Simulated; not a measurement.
## Run report: BaFe₄Sb₁₂, band-structure calculation (part 2 of 2)

Continued. System: BaFe₄Sb₁₂ (17 atoms in the cell). Method: DFT PBE, scalar-relativistic, plane waves, PAW, spin-polarised; cutoff 420 eV, 6×6×6 k-mesh, Gaussian smearing of 0.05 eV, collinear spins. The structure derives from a Materials Project entry.

Geometry of the input (Å; fractional positions):
```
-4.6235  4.6235  4.6235
4.6235  -4.6235  4.6235
4.6235  4.6235  -4.6235
Ba 0.0000  0.0000  0.0000
Fe -0.0000  -0.0000  0.5000
Fe 0.5000  0.0000  0.0000
Fe 0.0000  0.5000  -0.0000
Fe 0.5000  0.5000  0.5000
Sb 0.3379  0.1744  0.8365
Sb 0.6621  0.8256  0.1635
Sb 0.6621  0.4986  0.8365
Sb 0.3379  0.5014  0.1635
Sb 0.1744  0.8365  0.3379
Sb 0.8256  0.1635  0.6621
Sb 0.4986  0.8365  0.6621
Sb 0.5014  0.1635  0.3379
Sb 0.8365  0.3379  0.1744
Sb 0.1635  0.6621  0.8256
Sb 0.8365  0.6621  0.4986
Sb 0.1635  0.3379  0.5014
```

What the program printed, continued
```
  k-point 1 ↑: bands = ["-74.3684", "-74.3684", "-74.3684", "-74.3684", "-40.4993", "-40.4993", "-40.4993", "-40.4992", "-40.4425", "-40.4425", "-40.4425", "-40.4422", "-40.4422", "-40.4422", "-40.4421", "-40.4421", "-16.6037", "-16.6028", "-16.5940", "-16.5558", "-16.5553", "-16.5472", "-16.5408", "-16.5407", "-16.5404", "-16.5397", "-16.5395", "-16.5391", "-16.5138", "-16.5137", "-16.5134", "-16.5119", "-16.5118", "-16.5113", "-16.4833", "-16.4831", "-16.4831", "-16.4693", "-16.4691", "-16.4682",
      "-16.4633", "-16.4627", "-16.4624", "-16.4577", "-16.4569", "-16.4558", "-16.4555", "-16.4543", "-16.4527", "-16.4519", "-16.4496", "-16.4475", "-16.4368", "-16.4361", "-16.4361", "-16.4310", "-16.4308", "-16.4263", "-16.4260", "-16.4254", "-16.4235", "-16.4168", "-16.4124", "-16.4123", "-16.4105", "-16.4056", "-16.4053", "-16.4043", "-16.4025", "-16.4017", "-16.3920", "-16.3912", "-16.3910", "-16.3854", "-16.3847", "-16.3846", "-15.3101", "-0.8646", "-0.8455", "-0.8438",
      "0.2408", "2.1173", "2.3497", "2.7024", "2.8650", "2.9722", "3.2376", "3.2487", "3.5505", "3.9337", "4.0855", "4.1424", "7.5498", "7.6245", "7.6792", "8.3713", "8.5212", "8.5565", "8.5686", "9.0188", "9.1874", "9.6226", "9.6855", "9.8393", "9.9975", "10.1258", "10.1444", "10.2325", "10.4822", "10.5424", "10.6624", "10.6925", "10.8060", "10.8607", "10.9456", "10.9716", "11.0497", "11.0668", "11.1738", "11.2489",
      "11.2862", "11.3329", "11.3876", "11.4612", "11.7111", "11.7630", "11.8304", "11.9599", "12.8856", "13.0047", "13.1274", "13.1342", "13.1747", "13.7325", "13.7677", "13.9350", "14.0628", "14.0749", "14.1359", "15.0372", "15.2174", "15.5458", "15.5512", "15.6206", "16.0187", "16.1883", "16.3618", "16.4246", "16.5142", "16.5989", "17.1315", "17.6990", "17.7530", "17.8275", "18.1002", "18.1017", "18.3161", "18.3195", "18.4714", "18.5499",
      "18.5862", "19.0169", "19.1163", "19.2807", "19.7288", "19.8154", "19.9087", "20.0407", "20.2268", "20.2885", "20.3288", "20.6157", "20.7253", "21.0102", "21.2976", "21.4164", "21.4248", "21.7525", "21.7764", "21.8612", "22.0434", "22.1567", "22.1893", "22.4722", "22.5244", "22.5887", "22.8950", "23.2217", "23.3297"]
  k-point 2 ↑: bands = ["-74.3684", "-74.3684", "-74.3684", "-74.3684", "-40.4993", "-40.4993", "-40.4993", "-40.4992", "-40.4424", "-40.4424", "-40.4424", "-40.4423", "-40.4423", "-40.4422", "-40.4422", "-40.4421", "-16.6041", "-16.6014", "-16.5946", "-16.5558", "-16.5543", "-16.5487", "-16.5415", "-16.5412", "-16.5405", "-16.5399", "-16.5392", "-16.5387", "-16.5150", "-16.5140", "-16.5135", "-16.5125", "-16.5124", "-16.5106", "-16.4833", "-16.4829", "-16.4829", "-16.4670", "-16.4659", "-16.4646",
      "-16.4639", "-16.4638", "-16.4625", "-16.4591", "-16.4587", "-16.4550", "-16.4537", "-16.4515", "-16.4511", "-16.4510", "-16.4459", "-16.4450", "-16.4364", "-16.4352", "-16.4347", "-16.4342", "-16.4328", "-16.4318", "-16.4311", "-16.4272", "-16.4237", "-16.4164", "-16.4148", "-16.4140", "-16.4111", "-16.4079", "-16.4063", "-16.4046", "-16.4007", "-16.3985", "-16.3933", "-16.3907", "-16.3903", "-16.3856", "-16.3833", "-16.3831", "-15.3099", "-0.9004", "-0.8519", "-0.8468",
      "0.5630", "1.5653", "2.2426", "2.5253", "2.7638", "3.0297", "3.1080", "3.1867", "3.6868", "4.3103", "4.5386", "4.6056", "7.3907", "7.4693", "8.0154", "8.1139", "8.2067", "8.3338", "8.4658", "9.0549", "9.2016", "9.3772", "9.5076", "9.6008", "9.9641", "10.0369", "10.1323", "10.1494", "10.2538", "10.5314", "10.6021", "10.6284", "10.8648", "10.8933", "10.9998", "11.0273", "11.1695", "11.1951", "11.2153", "11.2242",
      "11.4326", "11.4497", "11.5382", "11.5663", "11.6431", "11.7507", "11.7875", "11.8087", "12.9022", "13.1503", "13.3098", "13.4226", "13.5709", "13.6425", "13.9968", "14.0648", "14.2840", "14.4562", "14.6922", "14.8018", "14.8751", "14.9314", "15.1663", "15.5306", "15.8423", "16.1312", "16.1462", "16.4512", "16.7604", "16.9246", "16.9388", "17.0728", "17.3918", "17.7689", "17.9934", "18.2296", "18.3371", "18.4912", "18.6658", "19.0882",
      "19.2409", "19.2730", "19.4178", "19.5419", "19.5831", "19.7891", "19.9382", "20.1249", "20.4419", "20.4579", "20.4747", "20.6999", "20.7895", "20.8301", "21.0044", "21.2333", "21.3889", "21.5586", "21.6900", "21.7279", "21.9175", "22.2242", "22.3901", "22.5769", "22.6708", "22.7660", "22.9068", "23.1227", "23.1988"]
  k-point 17 ↓: bands = ["-73.7169", "-73.7169", "-73.7169", "-73.7168", "-39.8478", "-39.8478", "-39.8477", "-39.8477", "-39.8477", "-39.8474", "-39.8474", "-39.8474", "-39.7772", "-39.7771", "-39.7771", "-39.7771", "-16.6136", "-16.5949", "-16.5949", "-16.5635", "-16.5505", "-16.5505", "-16.5436", "-16.5436", "-16.5436", "-16.5418", "-16.5418", "-16.5418", "-16.5195", "-16.5195", "-16.5195", "-16.5118", "-16.5118", "-16.5118", "-16.4870", "-16.4870", "-16.4870", "-16.4721", "-16.4721", "-16.4721",
      "-16.4647", "-16.4647", "-16.4647", "-16.4633", "-16.4633", "-16.4633", "-16.4630", "-16.4630", "-16.4630", "-16.4562", "-16.4562", "-16.4539", "-16.4415", "-16.4415", "-16.4381", "-16.4368", "-16.4368", "-16.4368", "-16.4285", "-16.4285", "-16.4285", "-16.4204", "-16.4160", "-16.4160", "-16.4160", "-16.4088", "-16.4088", "-16.4087", "-16.4087", "-16.4087", "-16.3975", "-16.3975", "-16.3975", "-16.3908", "-16.3908", "-16.3908", "-15.3263", "-0.9002", "-0.9002", "-0.9002",
      "1.3036", "1.3036", "1.9979", "1.9979", "1.9979", "2.2903", "4.0168", "4.0168", "4.0168", "4.4332", "4.4332", "4.4332", "7.6193", "8.0419", "8.6665", "8.6665", "8.6665", "8.8166", "8.8166", "8.8166", "9.1047", "9.1047", "9.6829", "9.6829", "9.6829", "10.0025", "10.0025", "10.1705", "10.3483", "10.3483", "10.3483", "10.4847", "10.4847", "10.6170", "10.6170", "10.6170", "11.1691", "11.1691", "11.1691", "11.5578",
      "11.5578", "11.5578", "11.7900", "11.7900", "11.9150", "12.1246", "12.1246", "12.1246", "13.3372", "13.3372", "13.3372", "13.4664", "13.4664", "13.4664", "14.6722", "14.6722", "14.6722", "15.0313", "15.0313", "15.0313", "16.2738", "16.3867", "16.3867", "16.3867", "16.4799", "16.4799", "16.4799", "16.8547", "16.8547", "17.3036", "17.3036", "17.7701", "17.7701", "17.7701", "18.3482", "18.3482", "18.3482", "18.7728", "19.2249", "19.2249",
      "19.4781", "19.4781", "19.4781", "19.4883", "19.7570", "19.7570", "19.7570", "20.0626", "20.0626", "20.0626", "20.4839", "20.4839", "20.4839", "20.6840", "20.6840", "20.6840", "21.0307", "21.0307", "21.3074", "22.2214", "22.3027", "22.3027", "22.3027", "22.4246", "22.4246", "22.4246", "22.7033", "22.7033", "22.7033"]
--- Löwdin populations: 17 sites ---
  site symbol       q [e]    m [muB]
     0     Ba      8.3190    -0.0076
     1     Fe     15.8325     0.6106
     2     Fe     15.8325     0.6106
     3     Fe     15.8325     0.6106
     4     Fe     15.8325     0.6106
     5     Sb     15.0572    -0.0317
     6     Sb     15.0572    -0.0317
     7     Sb     15.0572    -0.0317
     8     Sb     15.0572    -0.0317
     9     Sb     15.0572    -0.0317
    10     Sb     15.0572    -0.0317
    11     Sb     15.0572    -0.0317
    12     Sb     15.0572    -0.0317
    13     Sb     15.0572    -0.0317
    14     Sb     15.0572    -0.0317
    15     Sb     15.0572    -0.0317
    16     Sb     15.0572    -0.0317
  spilling = 0.006554 (of n_electrons = 254.000000)
```

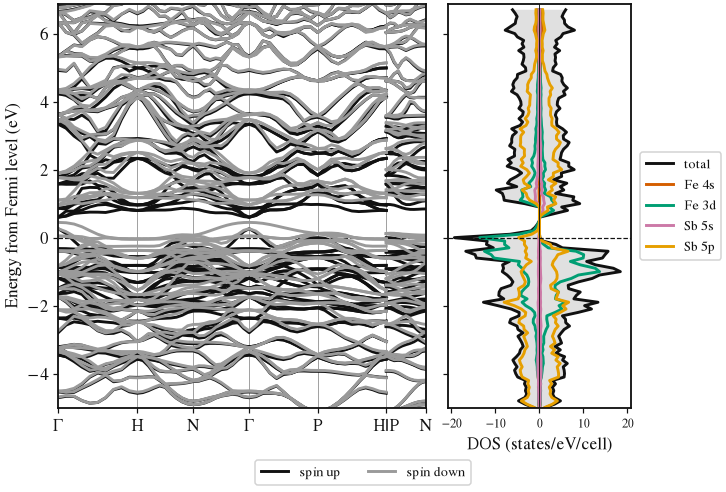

Fig. 1: Band structure along Γ–H–N–Γ–P–H|P–N and density of states (projected on Löwdin-orthogonalised atomic shells), with energies from the Fermi level. Bands cross the Fermi level: a metal at this level of theory.

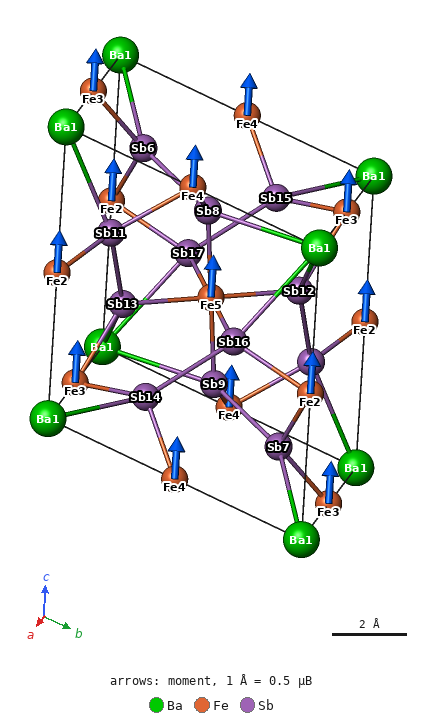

Fig. 2: Magnetic moments of the sites as blue arrows (ball-and-stick view of the cell of the calculation, seen slightly off an axis; atoms are numbered from 1 in the order of the input); small moments hardly show. The run is collinear, so the axis drawn is arbitrary. Site moments: all 4 Fe atoms (0.59 μB). They are counted near the atoms and needn't add up to the moment of the cell.

Key numbers

```json
{"quantity": "outcome", "value": "converged"}
{"quantity": "space group (tolerance 0.01 Å)", "value": "Im-3 (204)"}
{"quantity": "electrons treated", "value": "254"}
{"quantity": "free energy", "value": "−101688.4030 eV"}
{"quantity": "Fermi energy", "value": "12.165 eV"}
{"quantity": "gap on the k-point mesh", "value": "none (metallic)"}
{"quantity": "net moment of the cell", "value": "1.98 μB"}
{"quantity": "integrated absolute moment", "value": "3.07 μB"}
{"quantity": "pressure", "value": "−0.01 GPa"}
{"quantity": "largest force (length of the vector)", "value": "0.009 eV/Å"}
{"quantity": "wall time", "value": "3.8 min (CPU time 29 min)"}
{"quantity": "peak memory", "value": "6.6 GiB"}
```

Notes

The program warns: no lower state was ruled out.

Hardware: 8 threads of AMD EPYC (Zen 3). The host was shared, and the program was a development build.
